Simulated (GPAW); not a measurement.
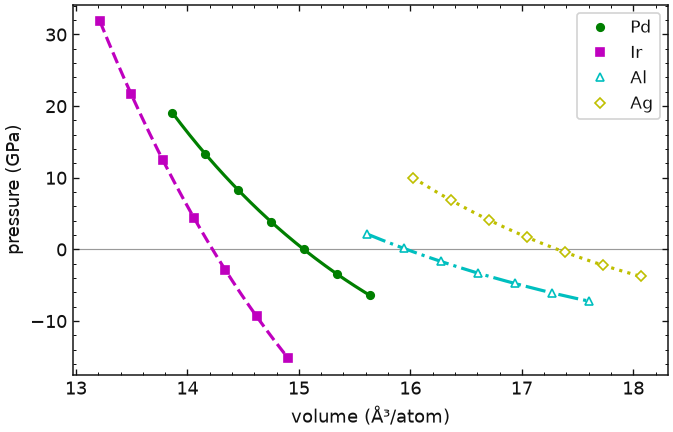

The plot gives the computed pressure against volume, with one curve for each element, for Ag, Al, Ir and Pd (all in space group Fm-3m (No. 225)).

Method: PAW DFT in plane waves, on a grid or in atomic orbitals, no spin polarisation; energies at scaled volumes of the given cell, shape and fractions fixed, counted from the fit's minimum, third-order Birch-Murnaghan fit (GPAW 26.7.0). Level: r2SCAN.

```json
{"setting": "occupations", "value": "Fermi–Dirac"}
{"setting": "smearing width", "value": "0.05 eV"}
{"setting": "potentials", "value": "GPAW PAW data sets (gpaw data 1.2.1)"}
{"setting": "wave cutoff", "value": "600 eV"}
```

Settings that differ: Pd: k mesh 12×12×12; Ir: k mesh 12×12×12; Al: k mesh 11×11×11; Ag: k mesh 11×11×11.

> Order the curves by fitted equilibrium volume, smallest first.

Ir 14.232, Pd 15.044, Al 15.966, Ag 17.319 Å³/atom.

> Order the curves by fitted bulk modulus, smallest first.

Al 91.2, Ag 101.2, Pd 185.4, Ir 363.1 GPa.

Limits of the calculation: the fit and the printed pressures may not fully agree, or the minimum may lie near the end of the range.

The computed values:

Pd:
```json
{"volume (Å³/atom)": "13.865", "pressure (GPa)": "19.06"}
{"volume (Å³/atom)": "14.160", "pressure (GPa)": "13.32"}
{"volume (Å³/atom)": "14.455", "pressure (GPa)": "8.29"}
{"volume (Å³/atom)": "14.750", "pressure (GPa)": "3.86"}
{"volume (Å³/atom)": "15.045", "pressure (GPa)": "-0.02"}
{"volume (Å³/atom)": "15.340", "pressure (GPa)": "-3.43"}
{"volume (Å³/atom)": "15.635", "pressure (GPa)": "-6.41"}
```

Ir:
```json
{"volume (Å³/atom)": "13.22", "pressure (GPa)": "31.82"}
{"volume (Å³/atom)": "13.50", "pressure (GPa)": "21.63"}
{"volume (Å³/atom)": "13.78", "pressure (GPa)": "12.52"}
{"volume (Å³/atom)": "14.06", "pressure (GPa)": "4.39"}
{"volume (Å³/atom)": "14.34", "pressure (GPa)": "-2.88"}
{"volume (Å³/atom)": "14.62", "pressure (GPa)": "-9.37"}
{"volume (Å³/atom)": "14.90", "pressure (GPa)": "-15.16"}
```

Al:
```json
{"volume (Å³/atom)": "15.61", "pressure (GPa)": "2.17"}
{"volume (Å³/atom)": "15.94", "pressure (GPa)": "0.15"}
{"volume (Å³/atom)": "16.27", "pressure (GPa)": "-1.67"}
{"volume (Å³/atom)": "16.60", "pressure (GPa)": "-3.30"}
{"volume (Å³/atom)": "16.93", "pressure (GPa)": "-4.75"}
{"volume (Å³/atom)": "17.27", "pressure (GPa)": "-6.06"}
{"volume (Å³/atom)": "17.60", "pressure (GPa)": "-7.22"}
```

Ag:
```json
{"volume (Å³/atom)": "16.03", "pressure (GPa)": "10.00"}
{"volume (Å³/atom)": "16.37", "pressure (GPa)": "6.84"}
{"volume (Å³/atom)": "16.71", "pressure (GPa)": "4.08"}
{"volume (Å³/atom)": "17.05", "pressure (GPa)": "1.68"}
{"volume (Å³/atom)": "17.39", "pressure (GPa)": "-0.41"}
{"volume (Å³/atom)": "17.73", "pressure (GPa)": "-2.22"}
{"volume (Å³/atom)": "18.07", "pressure (GPa)": "-3.79"}
```

Time and hardware: 4 timed runs behind this (r2SCAN equation of state) took 2.1 to 5.7 min of wall time each, on one thread of Arm Neoverse V1 or Arm Neoverse V2. The hosts were shared with other jobs, which can slow a run.
